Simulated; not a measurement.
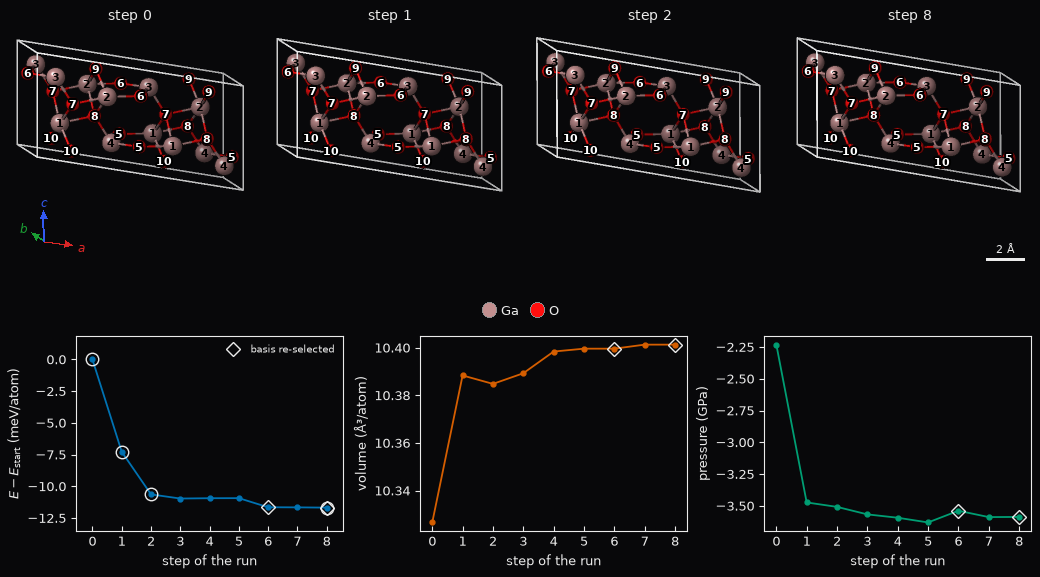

Frames of a relaxation of crystalline Ga₂O₃ (set up in C2/m), marked on the history of the run. A ball-and-stick model of the conventional cell (2 times the calculation's cell), seen slightly off an axis. Lengths and directions refer to the drawn axes.

Case: film's bulk on the substrate's plane, third vector and atoms relaxed.

These are results of DFT LDA, scalar-relativistic, plane waves, PAW, not measurements.

The input:
```yaml
crystal:
  lattice:
    - [3.1904749623, 0.0, 0.0]
    - [0.0, 14.1669894172, 0.0]
    - [-1.5952374811, 5.436027984, 2.2846843056]
  atoms:
    - { symbol: Ga, position: [0.0268045639, 0.3143101454, 0.0536091278] }
    - { symbol: Ga, position: [0.9731954361, 0.6856898546, 0.9463908722] }
    - { symbol: Ga, position: [0.1142434238, 0.7950604284, 0.2284868476] }
    - { symbol: Ga, position: [0.8857565762, 0.2049395716, 0.7715131524] }
    - { symbol: O, position: [0.2477759012, 0.2557965689, 0.4955518024] }
    - { symbol: O, position: [0.7522240988, 0.7442034311, 0.5044481976] }
    - { symbol: O, position: [0.2647160489, 0.5622023324, 0.5294320977] }
    - { symbol: O, position: [0.7352839511, 0.4377976676, 0.4705679023] }
    - { symbol: O, position: [0.2750397916, 0.8906541239, 0.5500795832] }
    - { symbol: O, position: [0.7249602084, 0.1093458761, 0.4499204168] }
basis:
  ecutwfc: 420
kpoints:
  mp_grid: { grid: [8, 2, 12] }
hamiltonian:
  xc: lda
scf:
  occupations: { method: gaussian, width: 0.02 }
output:
  forces: true
  stress: true
  eigenvalues: true
relax:
  adjacent_minimum: "off"
  f_tol: 0.01
  max_steps: 50
  cell: { fix: [a, b, gamma], stress_tol: 0.1 }
```

Launched with:
```bash
dft run input.yaml --threads 8 --pin off --max-ram 28672MiB --backend cpu --events-out ev --progress --plain --runs-dir out
```

> Describe the path.

Over 6 accepted moves (8 points after the start) the energy falls by 11.7 meV per atom. The largest force component goes from 1.1 to 0.0023 eV/Å. Pressure: −2.23 GPa at the start and −3.59 GPa at the end. The SCF was repeated twice at an unchanged geometry on a basis and grid sized afresh for the cell, which shifted the energy by 0.7 meV per atom at most. The largest moves relative to the cell, 0.039 Å, are those of O5 and O6. O6 goes along [1 0 1]. Largest moves by element: O 0.039 Å, Ga 0.027 Å. Cell: a 11.793 → 11.665 Å (−1.1 %), b unchanged at 3.190 Å, c 5.633 → 5.751 Å (+2.1 %), β 103.0° → 103.6°. Volume +0.7 %. Among the contacts that change: Ga3–O7 1.799 → 1.846 Å, Ga3–O6 1.884 → 1.849 Å, Ga3–O10 1.792 → 1.820 Å, Ga1–O7 2.102 → 2.125 Å. Bond angles that change, for instance: O5–Ga4–O5 115.7° → 119.2°, Ga4–O5–Ga4 115.7° → 119.2°, O8–Ga4–O9 119.5° → 121.7°. The space group stays C2/m (No. 12). Energy changes below include the shifts from bases selected anew. From step 0 to 1: O atoms move most (0.03 Å), volume +0.6 %, energy −7.3 meV per atom. From step 1 to 2: O atoms move most (0.02 Å), energy −3.4 meV per atom. From step 2 to 8: Ga atoms move most (0.02 Å), volume +0.2 %, energy −1.0 meV per atom.

Cost: a run of the LDA cell relaxation behind this (10 atoms in its input) took 12 s on 8 threads of AMD EPYC 9R45 (Zen 5), with a peak memory of 0.91 GiB. The host was shared, so the time is rough. The program was a development build.
